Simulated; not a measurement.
## NaZr4Se8: single-point calculation

The run: single-point calculation of NaZr4Se8 (13 atoms in the cell). Method and program: DFT, PBE, dispersion d3bj, plane waves, PAW, no spin polarisation.

The structure derives from an entry of the Crystallography Open Database. Figures and captions count atoms from 1; the log counts them from 0 in places.

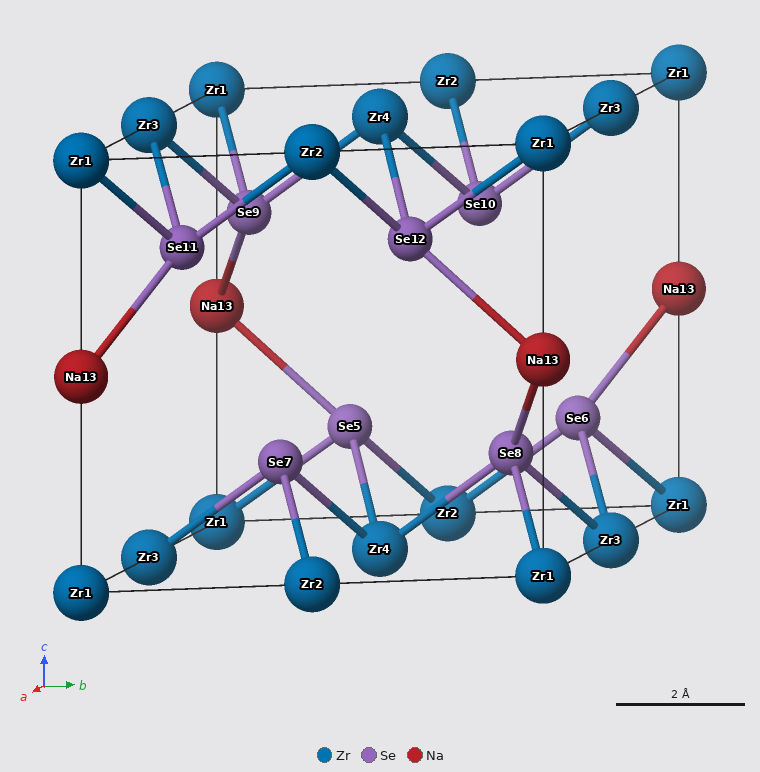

The structure as given in the input (ball-and-stick view of the cell of the calculation, seen slightly off an axis; atoms are numbered from 1 in the order of the input).

Summary

```csv
quantity,value
outcome,converged
space group (tolerance 0.01 Å),P-3m1 (164)
electrons treated,185
free energy,−61996.8377 eV
Fermi energy,8.837 eV
gap on the k-point mesh,none (metallic)
pressure,−0.04 GPa
largest force (length of the vector),0.011 eV/Å
hardware,"2 threads of Arm Neoverse V2, 24 GiB of memory available, shared host"
wall time,24 s (CPU time 48 s)
peak memory,1.2 GiB
```

Notes

Settings chosen away from the usual ones: scf.lower_state_search set to light; scf.occupations.method set to methfessel_paxton (from gaussian); scf.occupations.width set to 0.01 (from 0.1); basis.ecutwfc set to 400 eV (from 420). These settings are looser than, or depart from, a standard set-up, so the numbers are not reference values for this system. The program warns: the cutoff is below the recommended one.

The input
```yaml
crystal:
  lattice:
    - [7.4679244598, 1.0e-10, 0.0]
    - [-3.73396223, 6.4674122957, 0.0]
    - [0.0, 0.0, 6.8821925426]
  atoms:
    - { symbol: Zr, position: [0.0, 0.0, 0.0] }
    - { symbol: Zr, position: [0.0, 0.5, 0.0] }
    - { symbol: Zr, position: [0.5, 0.0, 0.0] }
    - { symbol: Zr, position: [0.5, 0.5, 0.0] }
    - { symbol: Se, position: [0.1687724038, 0.3375448077, 0.2353331814] }
    - { symbol: Se, position: [0.1687724038, 0.8312275962, 0.2353331814] }
    - { symbol: Se, position: [0.6666666667, 0.3333333333, 0.2351624559] }
    - { symbol: Se, position: [0.6624551923, 0.8312275962, 0.2353331814] }
    - { symbol: Se, position: [0.3375448077, 0.1687724038, 0.7646668186] }
    - { symbol: Se, position: [0.3333333333, 0.6666666667, 0.7648375441] }
    - { symbol: Se, position: [0.8312275962, 0.1687724038, 0.7646668186] }
    - { symbol: Se, position: [0.8312275962, 0.6624551923, 0.7646668186] }
    - { symbol: Na, position: [0.0, 0.0, 0.5] }
basis:
  ecutwfc: "400 eV"
kpoints:
  mp_grid: { grid: [6, 6, 6] }
hamiltonian:
  xc: pbe
  dispersion: d3bj
scf:
  occupations: { method: methfessel_paxton, width: 0.01 }
  lower_state_search: light
output:
  forces: true
  eigenvalues: true
  stress: true
```

Launched with:
```bash
dft run input.yaml --threads 2 --pin off --max-ram 5120MiB --backend cpu --events-out ev --progress --plain --runs-dir out
```

Log
```
Warning: basis.ecutwfc = 400 eV is below the records' recommended 420 eV, and the density's cutoff is lower with it unless basis.ecutrho_ratio is high enough to keep the records' density cutoff: compare with a run at a higher cutoff
Engine: dft, aarch64-unknown-linux-gnu
Pseudopotentials: kind: paw
Pseudopotential: Zr, paw, valence charge 12, recommended cutoff 420 eV (normal), Zr.paw
Pseudopotential: Se, paw, valence charge 16, recommended cutoff 420 eV (normal), Se.paw
Pseudopotential: Na, paw, valence charge 9, recommended cutoff 420 eV (normal), Na.paw
Functional definition: PBE
  parameter kappa = 0.804
  parameter beta = 0.06672455060314922
  exchange = pbe_x(kappa = kappa, mu = beta*pi^2/3)
  correlation = pbe_c(beta = beta)
Crystal: 13 atoms, lattice volume = 332.397 Å³
Basis set: ecut = 400 eV, 6071 PW (Γ), exchange–correlation on 100×100×90 points (8 copies of the dense FFT grid, shifted against one another)
Bands: 111, of which v1, the nominal top of the filled ones, is band 93 counted from 1 (92 counted from 0)
Symmetry: 12 space group operations
Space group: P-3m1 (ITA 164), of the structure as read, at distance tolerance 6.9e-5 Å
k-points: 34 of 216
Non-local potential: Zr, projectors of the file, l = 0: 3, l = 1: 2, l = 2: 2, l = 3: 2
Non-local potential: Se, projectors of the file, l = 0: 2, l = 1: 2, l = 2: 3, l = 3: 1
Non-local potential: Na, projectors of the file, l = 0: 3, l = 1: 2, l = 2: 1
PAW form: soft (Blöchl's): semilocal exchange-correlation on the pseudo side does not see the compensation charge
PAW one-centre angular grid: Zr, 590 points (default); XC on 64 Gauss nodes
PAW one-centre angular grid: Se, 590 points (default); XC on 64 Gauss nodes
PAW one-centre angular grid: Na, 110 points (default); XC on 64 Gauss nodes
Initial density: superposition of atomic densities (neutral atoms: chi_scale 0, normalization atom), corrected by the library's trained network
Initial wavefunctions: pseudopotential atomic-orbital guess
Functional: x = pbe(κ = 0.804, μ = 0.2195149727645171), c = pbe(β = 0.06672455060314922)
SCF iter   1: F=—  HF=-61996.842339 eV  |F-HF|=—  |Δ(HF+E_count)|=         —  Δρ=2.38e-3  dr2=2.65e-2  ethr=1.77e-3  ⟨swp⟩=5.4  Hψ=13549  notcnv=0  defer=182
preconditioner: auto → Resta (q_TF=auto, 2.474 Å⁻¹)  ε∞=5.5  [insulator: Δε(μ)=0.020 eV  Ē_g=7.772 eV  σ=0.010 eV  W_gap=1.04  n_scr=70 (ndim 8)  ℏωp=16.4 eV  f_vac=0.126  D(μ)=1.06/eV (n_scr^D=0)  ε∞_Penn≈5.5]
SCF iter   2: F=—  HF=-61996.837327 eV  |F-HF|=—  |Δ(HF+E_count)|=   5.01e-3  S|Δr|=    0.00e0  Δρ=1.04e-3  dr2=3.47e-3  ethr=1.43e-5  ⟨swp⟩=2.8  Hψ=7812  notcnv=0  defer=383
SCF iter   3: F=—  HF=-61996.837524 eV  |F-HF|=—  |Δ(HF+E_count)|=   1.96e-4  S|Δr|=    0.00e0  Δρ=4.41e-4  dr2=6.35e-4  ethr=1.88e-6  ⟨swp⟩=2.0  Hψ=4442  notcnv=0  defer=247
automatic band count: iteration 3 solves 107 bands in place of 111: the levels show a gap, and the empty bands left out lie too high to hold charge; the band table lists the bands solved (type scf.n_extra_bands for more)
SCF iter   4: F=—  HF=-61996.837706 eV  |F-HF|=—  |Δ(HF+E_count)|=   1.82e-4  S|Δr|=    0.00e0  Δρ=9.36e-5  dr2=2.59e-5  ethr=3.43e-7  ⟨swp⟩=2.0  Hψ=6090  notcnv=0  defer=247
SCF iter   5: F=—  HF=-61996.837706 eV  |F-HF|=—  |Δ(HF+E_count)|=   3.91e-7  S|Δr|=    0.00e0  Δρ=2.77e-5  dr2=3.63e-6  ethr=1.40e-8  ⟨swp⟩=2.0  Hψ=6376  notcnv=0  defer=247
SCF iter   6: F=—  HF=-61996.837708 eV  |F-HF|=—  |Δ(HF+E_count)|=   2.64e-6  S|Δr|=    0.00e0  Δρ=1.03e-5  dr2=5.14e-7  ethr=1.96e-9  ⟨swp⟩=2.0  Hψ=6376  notcnv=0  defer=247
SCF iter   7: F=-61996.837709 eV  HF=-61996.837709 eV  |F-HF|=7.12e-9  |Δ(HF+E_count)|=   7.37e-7  S|Δr|=    0.00e0  Δρ=3.25e-6  dr2=7.82e-8  ethr=5.41e-11  ⟨swp⟩=9.1  Hψ=15106  notcnv=0
SCF 1 converged in 7 iterations: F = -61996.837709 eV  dr2 = 7.82e-8
  greatest PAW one-centre occupation: 1.000 electrons in one spin orbital (limit 2), on the Se atom at site 9 (counted from 0), in its partial waves of l = 2
```

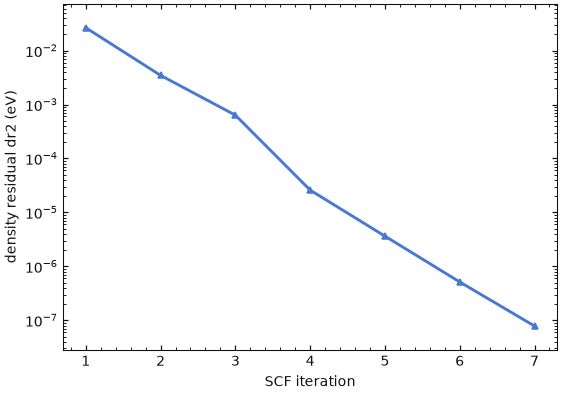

Convergence of the self-consistent field: density residual dr2 against the SCF iteration. The residual falls at every step.

```
SCF converged after 7 iterations
Stability not checked: this state was not tested for a lower state beside it, because cold or Methfessel-Paxton smearing, or corrected tetrahedra, fill the levels in a way that the test cannot read (fill_not_monotonic; see scf.lower_state_search)
Free energy (F): -61996.837709 eV
Harris-Foulkes:  -61996.837709 eV  (|F-HF|=7.12e-9)
Internal energy: -61996.837780 eV  (E = F + TS)
E sigma→0 (E₀):  -61996.837727 eV
Entropy (-TS):   0.000071 eV (0.005 meV/atom)
Fermi energy:    8.836696 eV
Step filling:    the computed levels leave a gap of 0.0251 eV = 2.5 smearing widths at the electron count; against every level under it full and every level over it empty, smearing changes F+E_penalty+E_count by +0.025 meV and its σ→0 estimate by +7.28e-3 meV
--- Per-component energies (eV) ---
  E_band       = -3832.372846
  E_kinetic    = 2407.805103
  E_local      = -25845.123517  (includes V_loc(G=0)·N_el)
  E_nonlocal   = -4340.484378
  E_hartree    = 12077.218013
  E_xc         = -1526.544874
  E_vxc        = -1608.530382  (∫ρ·V_xc dr)
  E_paw        = -27364.236144  (= ΣΔE_a)
  E_vpaw       = 1399.524952  (= ΣTr[D̂ρ^β])
  E_aug_tail   = -0.003558  (compensation charges beyond the density's cutoff)
  E_ewald      = -17400.698479
  E_disp       = -4.769946  (pairwise vdW)
  E_smearing   = 0.000071  (= −TS)
  E_closure    = -0.000000  (closes the sum)
  Σ components = -61996.837709   (vs F -61996.837709, Δ=0.00e0)
--- Forces (eV/Å), atoms counted from 1 ---
  atom   1  Zr    -0.00000000     0.00000000     0.00000000
  atom   2  Zr    -0.00000000     0.00000000    -0.00000000
  atom   3  Zr    -0.00000000     0.00000000     0.00000000
  atom   4  Zr    -0.00000000     0.00000000     0.00000000
  atom   5  Se     0.00000000    -0.00288644    -0.01027352
  atom   6  Se    -0.00249973     0.00144322    -0.01027352
  atom   7  Se     0.00000000    -0.00000000    -0.00124391
  atom   8  Se     0.00249973     0.00144322    -0.01027352
  atom   9  Se    -0.00249973    -0.00144322     0.01027352
  atom  10  Se    -0.00000000     0.00000000     0.00124391
  atom  11  Se     0.00249973    -0.00144322     0.01027352
  atom  12  Se    -0.00000000     0.00288644     0.01027352
  atom  13  Na     0.00000000    -0.00000000     0.00000000
  max |Σ_I F_I| component: 3.47e-18 eV/Å
--- Stress (GPa, compression-positive) ---
       -0.068079       0.000000      -0.000000
        0.000000      -0.068079       0.000000
        0.000000       0.000000       0.015951
  P = ⅓ Tr σ = -0.0401 GPa (-0.401 kbar)
--- Band table (eV; the first three rows and the last of 34) ---
  k-point 0: bands = ["-43.1143", "-41.0186", "-40.9677", "-40.9589", "-40.9589", "-38.6583", "-38.6581", "-38.6581", "-38.6578", "-38.6578", "-38.6557", "-38.6542", "-38.6542", "-38.6537", "-38.6534", "-38.6525", "-38.6525", "-38.6525", "-38.6524", "-38.6519", "-38.6519", "-38.6517", "-38.6517", "-38.6473", "-38.6473", "-38.6472", "-38.6472", "-38.6472", "-38.6469", "-38.6454", "-38.6453", "-38.6453", "-38.6452", "-38.6452", "-38.6452", "-38.5282", "-38.5282", "-38.5269", "-38.5269", "-38.5215", "-38.5215", "-38.5206", "-38.5206", "-38.5206", "-38.5206", "-19.1567", "-19.1567", "-19.1360", "-19.0456", "-18.9915", "-18.9915", "-18.9856", "-18.9761", "-18.9567", "-18.9567", "-18.9278", "-18.9278", "-15.0550", "-15.0431", "-15.0431", "-4.9110", "-4.0396", "-4.0396", "-3.9534", "-3.8887", "-3.7050", "-3.7050", "-3.5416", "3.3969", "3.6704", "3.6704", "3.6724", "4.8541", "5.0963", "5.0963", "5.3868", "5.3868", "5.5062", "5.8199", "5.8199", "5.8317", "5.9071", "5.9071", "6.0758", "6.0758", "6.3416", "7.1149", "7.1149", "7.1369", "7.5082", "8.2704", "8.2704", "8.6066", "8.6588", "8.6588", "9.4806", "9.4806", "9.5489", "11.0875", "11.0875", "11.0984", "11.4811", "11.5182", "11.5182", "12.5238", "12.5238", "12.5486"]
  k-point 1: bands = ["-43.1143", "-41.0186", "-40.9677", "-40.9589", "-40.9589", "-38.6583", "-38.6581", "-38.6581", "-38.6578", "-38.6578", "-38.6557", "-38.6542", "-38.6542", "-38.6537", "-38.6534", "-38.6525", "-38.6525", "-38.6525", "-38.6524", "-38.6519", "-38.6519", "-38.6518", "-38.6518", "-38.6473", "-38.6473", "-38.6472", "-38.6472", "-38.6472", "-38.6469", "-38.6454", "-38.6453", "-38.6453", "-38.6452", "-38.6452", "-38.6452", "-38.5282", "-38.5282", "-38.5269", "-38.5269", "-38.5215", "-38.5215", "-38.5206", "-38.5206", "-38.5206", "-38.5206", "-19.1567", "-19.1567", "-19.1360", "-19.0455", "-18.9915", "-18.9915", "-18.9856", "-18.9761", "-18.9567", "-18.9567", "-18.9278", "-18.9278", "-15.0554", "-15.0431", "-15.0431", "-4.8852", "-4.0479", "-4.0479", "-3.9898", "-3.8966", "-3.6950", "-3.6950", "-3.5331", "3.4336", "3.6591", "3.6591", "3.7711", "4.7466", "4.9789", "4.9789", "5.4196", "5.4196", "5.5259", "5.8114", "5.8114", "5.8146", "5.9037", "5.9037", "6.2371", "6.2371", "6.4821", "7.1440", "7.1454", "7.1454", "7.1691", "8.2532", "8.2532", "8.5793", "8.6247", "8.6247", "9.4789", "9.4789", "9.7396", "11.0873", "11.0873", "11.0980", "11.4764", "11.5128", "11.5128", "12.5641", "12.5641", "12.7633"]
  k-point 2: bands = ["-43.1143", "-41.0186", "-40.9677", "-40.9589", "-40.9589", "-38.6583", "-38.6581", "-38.6581", "-38.6578", "-38.6578", "-38.6557", "-38.6542", "-38.6542", "-38.6536", "-38.6534", "-38.6525", "-38.6525", "-38.6525", "-38.6524", "-38.6519", "-38.6519", "-38.6518", "-38.6518", "-38.6473", "-38.6473", "-38.6472", "-38.6472", "-38.6472", "-38.6469", "-38.6454", "-38.6453", "-38.6453", "-38.6452", "-38.6452", "-38.6452", "-38.5282", "-38.5282", "-38.5269", "-38.5269", "-38.5215", "-38.5215", "-38.5206", "-38.5206", "-38.5206", "-38.5206", "-19.1567", "-19.1567", "-19.1359", "-19.0452", "-18.9915", "-18.9915", "-18.9855", "-18.9761", "-18.9567", "-18.9567", "-18.9278", "-18.9278", "-15.0562", "-15.0432", "-15.0432", "-4.8267", "-4.0696", "-4.0630", "-4.0630", "-3.9118", "-3.6761", "-3.6761", "-3.5165", "3.4793", "3.6334", "3.6334", "4.0560", "4.5761", "4.8438", "4.8438", "5.4212", "5.4212", "5.5375", "5.7823", "5.7927", "5.7927", "5.9036", "5.9036", "6.4513", "6.5378", "6.5378", "6.8035", "7.2086", "7.2086", "7.2321", "8.2196", "8.2196", "8.5052", "8.5379", "8.5379", "9.4754", "9.4754", "9.9754", "11.0867", "11.0867", "11.0971", "11.4676", "11.5016", "11.5016", "12.6332", "12.6332", "12.8292"]
  k-point 33: bands = ["-43.1143", "-41.0182", "-40.9636", "-40.9636", "-40.9588", "-38.6581", "-38.6580", "-38.6580", "-38.6577", "-38.6577", "-38.6563", "-38.6539", "-38.6537", "-38.6537", "-38.6532", "-38.6532", "-38.6524", "-38.6522", "-38.6522", "-38.6520", "-38.6520", "-38.6519", "-38.6519", "-38.6473", "-38.6473", "-38.6471", "-38.6471", "-38.6471", "-38.6471", "-38.6453", "-38.6453", "-38.6453", "-38.6452", "-38.6452", "-38.6452", "-38.5282", "-38.5275", "-38.5275", "-38.5269", "-38.5215", "-38.5215", "-38.5206", "-38.5206", "-38.5206", "-38.5206", "-19.0918", "-19.0918", "-19.0582", "-19.0582", "-19.0536", "-19.0389", "-18.9798", "-18.9798", "-18.9741", "-18.9733", "-18.9733", "-18.9415", "-15.0566", "-15.0432", "-15.0432", "-4.1997", "-4.1882", "-4.1882", "-4.0462", "-3.9472", "-3.9472", "-3.7145", "-3.7145", "4.3758", "4.5999", "4.5999", "4.6317", "4.6317", "4.7182", "4.8130", "4.8130", "4.8747", "5.4643", "5.4888", "5.4888", "5.8991", "5.9697", "5.9697", "6.1669", "6.2356", "6.2356", "6.4217", "6.4217", "6.4628", "7.0699", "7.0699", "7.0810", "9.6570", "9.7719", "9.7719", "9.8335", "9.8335", "9.8553", "10.3512", "10.4917", "10.4917", "11.2046", "11.2762", "11.2762", "12.0099", "12.0099", "12.1037"]
```
